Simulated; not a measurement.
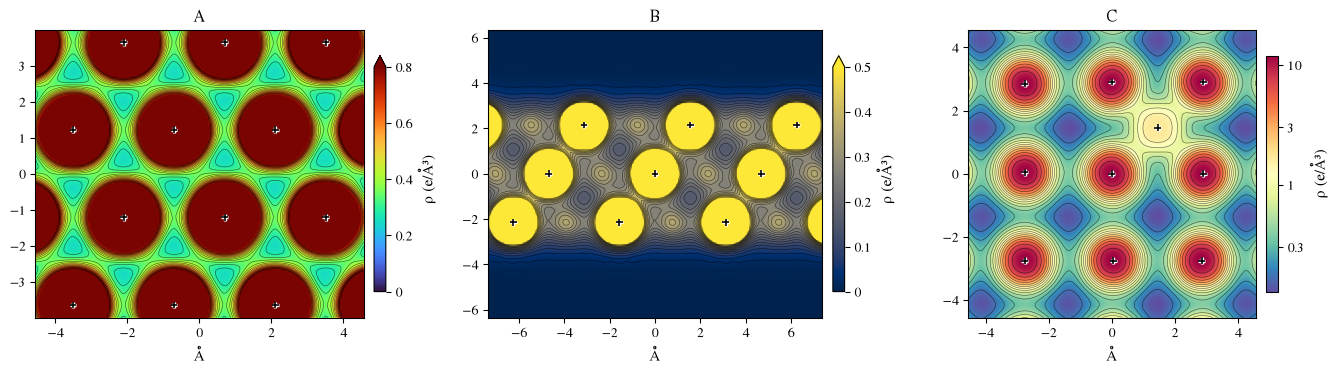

The valence pseudo-density of 3 systems, each on a plane through atoms (crosses mark nuclei in the plane).

Computed with DFT PBE, scalar-relativistic, plane waves, PAW.

System 1: Rh (slab), the (110) plane of the calculation cell, a cut from vacuum to vacuum. Computed without spin polarisation.

```cif
data_structure
_symmetry_space_group_name_H-M 'P 1'
_symmetry_Int_Tables_number 1
_cell_length_a 8.1246
_cell_length_b 8.1246
_cell_length_c 18.6337
_cell_angle_alpha 90.000
_cell_angle_beta 90.000
_cell_angle_gamma 120.000
_cell_volume 1065.21
loop_
_atom_site_label
_atom_site_type_symbol
_atom_site_fract_x
_atom_site_fract_y
_atom_site_fract_z
_atom_site_occupancy
Rh1 Rh 0.00000 0.00000 0.08050 1
Rh2 Rh 0.11111 0.22222 0.19582 1
Rh3 Rh 0.22222 0.11111 0.31107 1
Rh4 Rh 0.00000 0.33333 0.08050 1
Rh5 Rh 0.11111 0.55556 0.19582 1
Rh6 Rh 0.22222 0.44444 0.31107 1
Rh7 Rh 0.00000 0.66667 0.08050 1
Rh8 Rh 0.11111 0.88889 0.19582 1
Rh9 Rh 0.22222 0.77778 0.31107 1
Rh10 Rh 0.33333 0.00000 0.08050 1
Rh11 Rh 0.44444 0.22222 0.19582 1
Rh12 Rh 0.55556 0.11111 0.31107 1
Rh13 Rh 0.33333 0.33333 0.08050 1
Rh14 Rh 0.44444 0.55556 0.19582 1
Rh15 Rh 0.55556 0.44444 0.31107 1
Rh16 Rh 0.33333 0.66667 0.08050 1
Rh17 Rh 0.44444 0.88889 0.19582 1
Rh18 Rh 0.55556 0.77778 0.31107 1
Rh19 Rh 0.66667 0.00000 0.08050 1
Rh20 Rh 0.77778 0.22222 0.19582 1
Rh21 Rh 0.88889 0.11111 0.31107 1
Rh22 Rh 0.66667 0.33333 0.08050 1
Rh23 Rh 0.77778 0.55556 0.19582 1
Rh24 Rh 0.88889 0.44444 0.31107 1
Rh25 Rh 0.66667 0.66667 0.08050 1
Rh26 Rh 0.77778 0.88889 0.19582 1
Rh27 Rh 0.88889 0.77778 0.31107 1
```

System 2: Pt, the (010) plane of the calculation cell. Space group Fm-3m.

```
Pt
1.0
     0.00000    5.95517    5.95517
     5.95517    0.00000    5.95517
     5.95517    5.95517    0.00000
Pt
27
Direct
  0.00000 0.00000 0.00000
  0.00000 0.00000 0.33333
  0.00000 0.00000 0.66667
  0.00000 0.33333 0.00000
  0.00000 0.33333 0.33333
  0.00000 0.33333 0.66667
  0.00000 0.66667 0.00000
  0.00000 0.66667 0.33333
  0.00000 0.66667 0.66667
  0.33333 0.00000 0.00000
  0.33333 0.00000 0.33333
  0.33333 0.00000 0.66667
  0.33333 0.33333 0.00000
  0.33333 0.33333 0.33333
  0.33333 0.33333 0.66667
  0.33333 0.66667 0.00000
  0.33333 0.66667 0.33333
  0.33333 0.66667 0.66667
  0.66667 0.00000 0.00000
  0.66667 0.00000 0.33333
  0.66667 0.00000 0.66667
  0.66667 0.33333 0.00000
  0.66667 0.33333 0.33333
  0.66667 0.33333 0.66667
  0.66667 0.66667 0.00000
  0.66667 0.66667 0.33333
  0.66667 0.66667 0.66667
```

System 3: Pt27C (cell with a defect), the (011) plane of the calculation cell. 

```
Pt C
1.0
     0.00000    5.95517    5.95517
     5.95517    0.00000    5.95517
     5.95517    5.95517    0.00000
Pt C
27 1
Direct
  0.99893 0.99893 0.99893
  0.99436 0.99436 0.33897
  0.99893 0.99893 0.66988
  0.99436 0.33897 0.99436
  0.99436 0.33897 0.33897
  0.99996 0.33337 0.66667
  0.99893 0.66988 0.99893
  0.99996 0.66667 0.33337
  0.99996 0.66667 0.66667
  0.33897 0.99436 0.99436
  0.33897 0.99436 0.33897
  0.33337 0.99996 0.66667
  0.33897 0.33897 0.99436
  0.33441 0.33441 0.33441
  0.33441 0.33441 0.66345
  0.33337 0.66667 0.99996
  0.33441 0.66345 0.33441
  0.33337 0.66667 0.66667
  0.66988 0.99893 0.99893
  0.66667 0.99996 0.33337
  0.66667 0.99996 0.66667
  0.66667 0.33337 0.99996
  0.66345 0.33441 0.33441
  0.66667 0.33337 0.66667
  0.66667 0.66667 0.99996
  0.66667 0.66667 0.33337
  0.66667 0.66667 0.66667
  0.16667 0.16667 0.16667
```

> Match each panel to its system.

Panel A is system 2, Pt: the plane holds Pt. Pt–Pt (2.81 Å): the density is about 0.35 e/Å³ at the midpoint. Panel B is system 1, Rh: the plane holds Rh. Rh–Rh (2.66 Å): ρ is about 0.39 e/Å³ halfway. Panel C is system 3, Pt27C: the plane holds Pt and C. Pt–C (2.05 Å): ρ at the midpoint is about 1 e/Å³, with its minimum of 0.9 e/Å³ about 1.2 Å from Pt.

Wall-clock times: PBE single point (27 atoms), 15 s on 4 threads; PBE relaxation (2 runs, 27 to 28 atoms), 98 s to 2.6 min each on 4 to 8 threads. They ran on Arm Neoverse N1 or Intel Xeon Platinum 8259CL (Skylake/Cascade Lake). Launch command of the longest: `dft run input.yaml --threads 8 --pin off --max-ram 18432MiB --backend cpu --events-out ev --progress --plain --runs-dir out`. Each time covers all that its run computed. The hosts were shared, and the program was a development build.
